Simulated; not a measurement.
The input:

```
crystal:
  lattice:
    - [3.9760547501, -2.9e-09, 0.0]
    - [-1.9880273726, 3.4433644219, 0.0]
    - [0.0, 0.0, 7.1964520761]
  atoms:
    - { symbol: Hf, position: [0.0, 0.0, 0.0] }
    - { symbol: Te, position: [0.3333333333, 0.6666666667, 0.2462866772] }
    - { symbol: Te, position: [0.6666666667, 0.3333333333, 0.7537133228] }
basis:
  ecutwfc: 420
kpoints:
  mp_grid: { grid: [12, 12, 8] }
  band_path:
    path:
      - [[0.0, 0.0, 0.0], [0.5, 0.0, 0.0], [0.33333333, 0.33333333, 0.0], [0.0, 0.0, 0.0], [0.0, 0.0, 0.5], [0.5, 0.0, 0.5], [0.33333333, 0.33333333, 0.5], [0.0, 0.0, 0.5]]
      - [[0.5, 0.0, 0.5], [0.5, 0.0, 0.0]]
      - [[0.33333333, 0.33333333, 0.5], [0.33333333, 0.33333333, 0.0]]
    npoints: 10
hamiltonian:
  xc: pbe
scf:
  occupations: { method: gaussian, width: 0.1 }
output:
  forces: true
  stress: true
  eigenvalues: true
  populations: true
  dos: { projected: true, de: 0.02 }
  bader: false
magnetization:
  noncollinear: true
  spin_orbit: true
```

Launched with:
```bash
dft run input.yaml --threads 1 --pin off --max-ram 2560MiB --backend cpu --events-out ev --progress --plain --runs-dir out
```

Predict the main features of the band structure and density of states. The path is Γ–M–K–Γ–A–L–H–A|L–M|H–K.

A metal: 6 spinor bands cross the Fermi level along this path (the two partners of a degenerate pair count as two). The last band that the electron count would fill rises to 0.66 eV above the Fermi level between Γ and A, leaving holes there, and the next band dips to 0.14 eV below it at L, holding electrons: an overlap of 0.80 eV. At A the nearest levels lie 0.13 eV below and 0.54 eV above the Fermi level. The density of states at the Fermi level isn't well fixed here: it changes fast, and within 0.3 eV it runs from 0.35 to 1.3 per eV and cell.

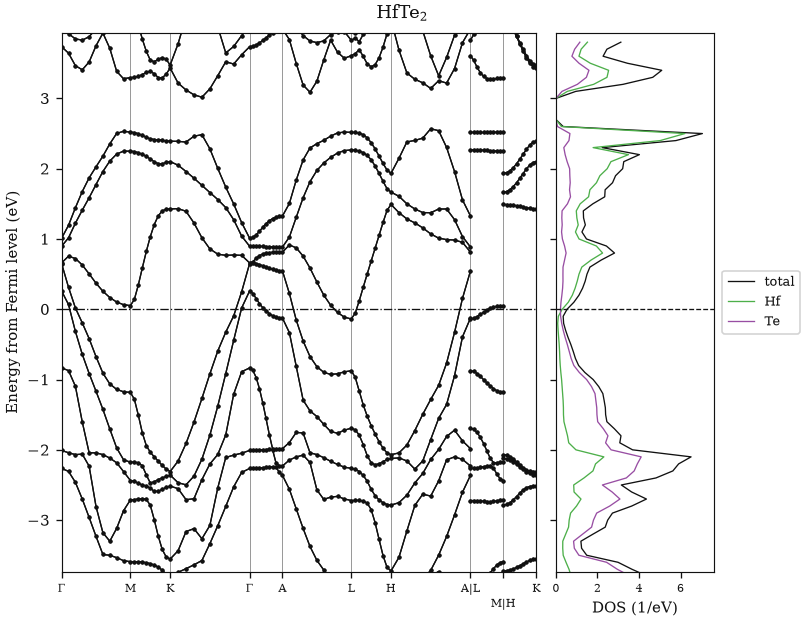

Band structure and density of states. Energies are counted from the Fermi level. The partial curves are projected on Löwdin-orthogonalised atomic shells.

Time and hardware: the PBE single point with spin-orbit coupling behind this (3 atoms in its input) took 1.9 min of wall time on one thread of AMD EPYC 9R45 (Zen 5), with a peak memory of 1.5 GiB. The host was shared, and the program was a development build.
